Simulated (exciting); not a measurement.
**Energy of Ag along an even scaling of the cell**

System: Ag (1 atom in the cell).
Method: Kohn-Sham DFT of a periodic cell, PBE, all-electron LAPW+lo, shipped species files, no spin polarisation (exciting sodium).

The 7 runs differ only in the geometry, by an even scaling of the cell at fixed fractional positions. The structure derives from an entry of the Crystallography Open Database.

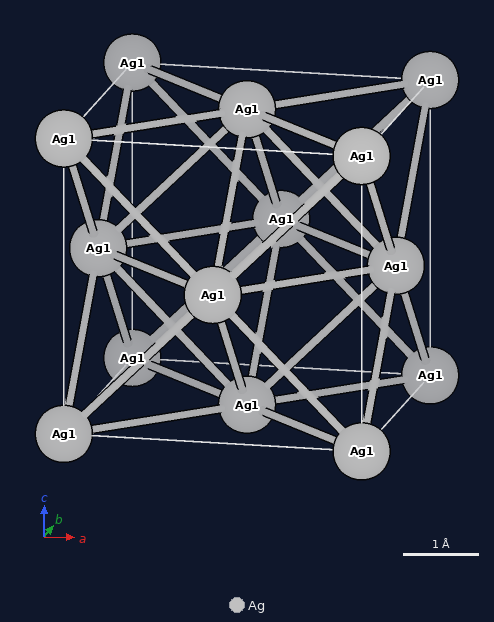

Figure 1. The structure of run 4 (ball-and-stick view of the cell 4 times as large as that of the calculation, set on its symmetry axes, seen slightly off an axis; atoms are numbered from 1 in the order of the input).

### Input of run 4
```
<input>
  <title>Ag</title>
  <structure speciespath="./" tshift="false">
    <crystal scale="1">
      <basevect>0.000000000000 3.860238041079 3.860238041079</basevect>
      <basevect>3.860238041079 0.000000000000 3.860238041079</basevect>
      <basevect>3.860238041079 3.860238041079 0.000000000000</basevect>
    </crystal>
    <species speciesfile="Ag.xml" rmt="2.3">
      <atom coord="0.000000000000 0.000000000000 0.000000000000"/>
    </species>
  </structure>
  <groundstate do="fromscratch" ngridk="11 11 11" rgkmax="9" gmaxvr="14" lmaxapw="10" lmaxmat="10" lmaxvr="8" xctype="GGA_PBE" stype="Fermi Dirac" swidth="0.00183747" nempty="12" ValenceRelativity="iora*" epsengy="1e-05" epspot="1e-05" maxscl="60" tforce="true" outputlevel="normal"/>
  <properties>
    <chargedensityplot>
      <plot3d>
        <box grid="15 15 15">
          <origin coord="0 0 0"/>
          <point coord="1 0 0"/>
          <point coord="0 1 0"/>
          <point coord="0 0 1"/>
        </box>
      </plot3d>
    </chargedensityplot>
    <elfplot>
      <plot3d>
        <box grid="15 15 15">
          <origin coord="0 0 0"/>
          <point coord="1 0 0"/>
          <point coord="0 1 0"/>
          <point coord="0 0 1"/>
        </box>
      </plot3d>
    </elfplot>
    <exccplot>
      <plot3d>
        <box grid="15 15 15">
          <origin coord="0 0 0"/>
          <point coord="1 0 0"/>
          <point coord="0 1 0"/>
          <point coord="0 0 1"/>
        </box>
      </plot3d>
    </exccplot>
  </properties>
</input>
```

Command:
```bash
OMP_NUM_THREADS=1 exciting_smp
```

Run 2 has the same physical settings and fractional positions; its lattice vectors (Å) are:
```
   0.000000    2.015142    2.015142
   2.015142    0.000000    2.015142
   2.015142    2.015142    0.000000
```

### Results, with one run withheld

```tsv
run	volume per atom (Å³)	free energy per atom, from the lowest run given (meV)
1	16.025	63.81
2	16.366	?
3	16.707	21.87
4	17.048	9.59
5	17.389	3.13
6	17.730	0.00
7	18.071	0.91
```

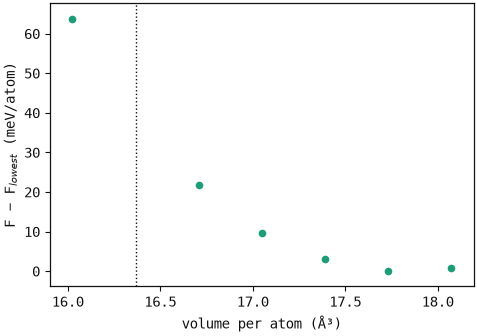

Figure 2. Free energy per atom of the runs given; the dotted line marks run 2.

Fit the runs given and predict run 2.

A cubic polynomial in V^(−2/3) (the Birch–Murnaghan form), fitted to the 6 runs given, misses them by at most 0.26 meV per atom. With x = V^(−2/3) − 0.15043 Å⁻², it reads F = 7.5316 + 4017.7 x + 5.5849e+05 x² + 6.1572e+06 x³ (meV per atom). At run 2 it gives 39.42 meV per atom, and the run itself gives 39.80. The fit has its minimum at 17.818 Å³ per atom, where V d²F/dV² gives 83.7 GPa: the bulk modulus at this level, since symmetry fixes the shape and the positions.

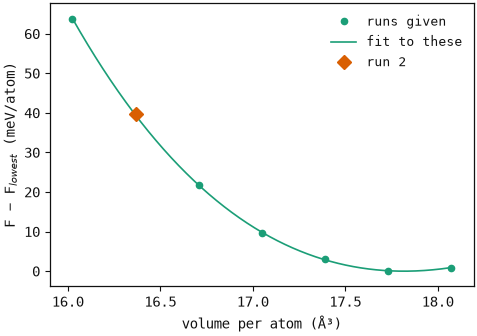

Figure 3. The fit and the withheld run.

### Some lines of the output (run 2)
```
[...]
 DOS at Fermi energy (states/Ha/cell)       :         7.01536586
 Absolute change in total energy   (target) :  0.506374E-04  ( 0.100000E-04)
 Total energy                               :     -5317.30533425
 Fermi energy                               :         0.33092033
 DOS at Fermi energy (states/Ha/cell)       :         7.01537897
 Absolute change in total energy   (target) :  0.471612E-04  ( 0.100000E-04)
 Total energy                               :     -5317.30533399
 DOS at Fermi energy (states/Ha/cell)       :         7.01538073
 Absolute change in total energy   (target) :  0.259382E-06  ( 0.100000E-04)
 Total energy                               :     -5317.30533329
 DOS at Fermi energy (states/Ha/cell)       :         7.01538048
 Absolute change in total energy   (target) :  0.696726E-06  ( 0.100000E-04)
 Total energy                               :     -5317.30533335
 DOS at Fermi energy (states/Ha/cell)       :         7.01538047
```

Wall times: PBE equation of state (6 runs), 17 to 19 s each; PBE single point, 27 s. They ran on one thread of Arm Neoverse V2. Each time covers all that its run computed. The hosts were shared with other jobs.
